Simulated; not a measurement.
**Hf₂N₂O: density, localisation and related maps**

Input

```
crystal:
  lattice:
    - [6.817573, -1.63579, 0.0]
    - [6.817573, 1.63579, 0.0]
    - [-1.436976, 0.0, 8.066929]
  atoms:
    - { symbol: Hf, position: [0.969589, 0.969589, 0.199801] }
    - { symbol: Hf, position: [0.361553, 0.361553, 0.526008] }
    - { symbol: Hf, position: [0.304643, 0.304643, 0.866576] }
    - { symbol: Hf, position: [0.694438, 0.694438, 0.131541] }
    - { symbol: Hf, position: [0.635794, 0.635794, 0.47998] }
    - { symbol: Hf, position: [0.035344, 0.035344, 0.81322] }
    - { symbol: "N", position: [0.464155, 0.464155, 0.351327] }
    - { symbol: "N", position: [0.830202, 0.830202, 0.035162] }
    - { symbol: "N", position: [0.878417, 0.878417, 0.709235] }
    - { symbol: "N", position: [0.20458, 0.20458, 0.620967] }
    - { symbol: "N", position: [0.125466, 0.125466, 0.272978] }
    - { symbol: "N", position: [0.172969, 0.172969, 0.96346] }
    - { symbol: O, position: [0.785463, 0.785463, 0.380631] }
    - { symbol: O, position: [0.53464, 0.53464, 0.661492] }
    - { symbol: O, position: [0.502748, 0.502748, 0.987624] }
basis:
  ecutwfc: 420
kpoints:
  mp_grid: { grid: [8, 8, 4] }
hamiltonian:
  xc: pbesol
scf:
  occupations: { method: gaussian, width: 0.02 }
output:
  forces: true
  stress: true
  eigenvalues: true
  populations: true
  write_density: true
  write_potential: true
  elf: true
  volumetric_format: npy
```

Launched as:

```sh
dft run input.yaml --threads 4 --pin off --max-ram 7168MiB --backend cpu --events-out ev --progress --plain --runs-dir out
```

Below, planes, directions and counts refer to the conventional cell (a = 13.64 Å, b = 3.27 Å, c = 8.19 Å, α = 90.00°, β = 100.10°, γ = 90.00°).

Space group Cm; a cell that goes back to a database of computed crystals (as listed there, or changed since), not necessarily the ambient phase; computed pressure about −5 GPa in this cell.

These are results of DFT PBEsol, scalar-relativistic, plane waves, PAW, not measurements.

In a PAW calculation such maps are meaningful between the atoms, not at the nuclei.

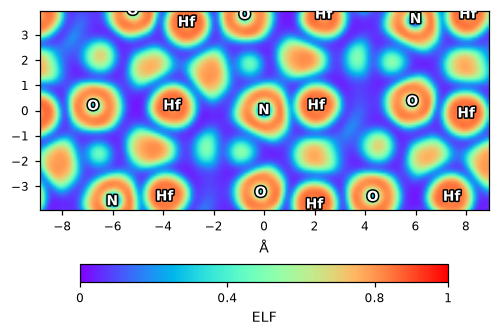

Figure 1. Electron localisation function on the (111) plane of the conventional cell.

Q: Read the bonding off the picture.

A:
- Atoms in the plane: Hf, N and O.
- Atoms just off the plane (Hf, 0.7 Å away and N, 0.8 Å away) can leave unmarked features too.
- Hf–N (2.09 Å): the ELF peaks at about 0.85 in the valence shell of N, 0.6 Å from its nucleus, and is about 0.25 at the midpoint (no localised pair shows between them).
- Hf–O (2.20 Å): the ELF peaks at about 0.85 in the valence shell of O, 0.6 Å from its nucleus, and drops to about 0.15 between the two atoms (no shared electron pair shows on this line).
- The features right at Hf lie inside the PAW spheres, where the map follows smoothed inner orbitals and isn't to be read closely.

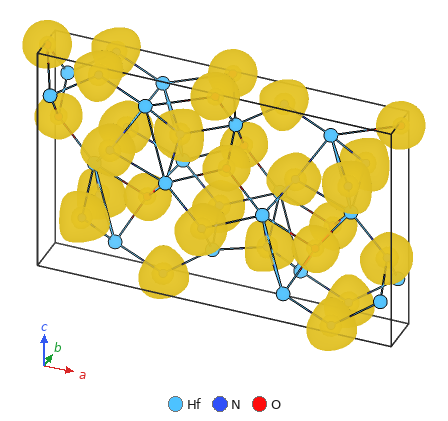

Figure 2. Isosurface of the ELF at 0.65 (yellow), seen slightly off an axis. Only the valence region is drawn (cores and ρ < 0.01 e/Å³ removed). Sticks mark near contacts.

Q: What do the ELF domains correspond to?

A: At this value the surface marks out twelve regions wrapped around N (the valence shell of each) and six regions wrapped around O (the valence shell of each), counted in one cell of 30 atoms. Any copies at cell faces, edges or corners count once.


Hf–O (2.05 Å): the ELF peaks at about 0.80 in the valence shell of O, 0.6 Å from its nucleus, and drops to about 0.20 between the two atoms (no shared electron pair shows on this line). Hf–N (2.06 Å): the ELF peaks at about 0.80 in the valence shell of N, 0.6 Å from its nucleus, and drops to about 0.25 between the two atoms (no shared electron pair shows on this line).

Q: Does the calculation give a band gap?

A: It is gapped, with a Kohn–Sham gap of 1.8 eV at the computed k-points (the band edges may lie off the mesh, which would make the gap smaller).

Timing: the PBEsol single point behind this (15 atoms in its input) took 88 s on 4 threads of Arm Neoverse V1, with a peak memory of 1.5 GiB. The host was shared with other jobs. The program was a development build.
